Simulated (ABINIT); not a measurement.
```
Ti
1.0
     1.47500    2.55477    0.00000
    -4.42500    2.55477    0.00000
     0.00000    0.00000    4.68000
Ti
4
Direct
  0.00000 0.82699 0.74988
  0.50000 0.32699 0.74988
  0.49892 0.67409 0.25012
  0.99892 0.17409 0.25012
```

Space group Cmcm (the symbol depends on the tolerance); computed pressure about −6 GPa in this cell.

Level of theory: ABINIT, Kohn-Sham DFT of a periodic cell, PBEsol, PseudoDojo NC SR PBEsol v0.4.1 standard.

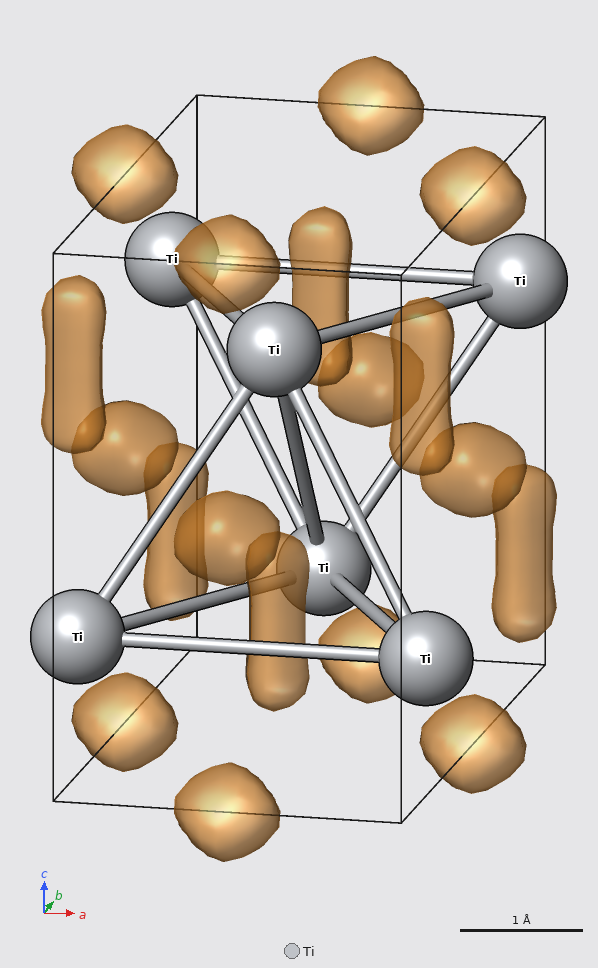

Ti. Isosurface of the ELF at 0.65 (orange), seen slightly off an axis. Only the valence region is drawn (cores and ρ < 0.01 e/Å³ removed). Sticks mark near contacts.

Core electrons are replaced by pseudopotentials, and the valence fields are smoothed inside the atomic spheres.

What do the ELF domains correspond to?

The ELF exceeds this value in eight pockets between the atoms, centred on no nucleus (multi-centre or interstitial), counted in one cell of 4 atoms. Regions shared between cells count once. There are no localised bonds or lone pairs at this value.

Values along some short contacts:
Ti–Ti (2.87 Å): the ELF is about 0.20 at the midpoint: no localised pair shows between them. Ti–Ti (2.94 Å): the ELF is about 0.25 at the midpoint: no shared electron pair shows on this line.

Timing: the PBEsol single point behind this (2 atoms in its input) needed 16 min on one thread of Arm Neoverse V2. Launch command: `abinit run.abi > log 2>&1`. The host was shared, so the time is rough.
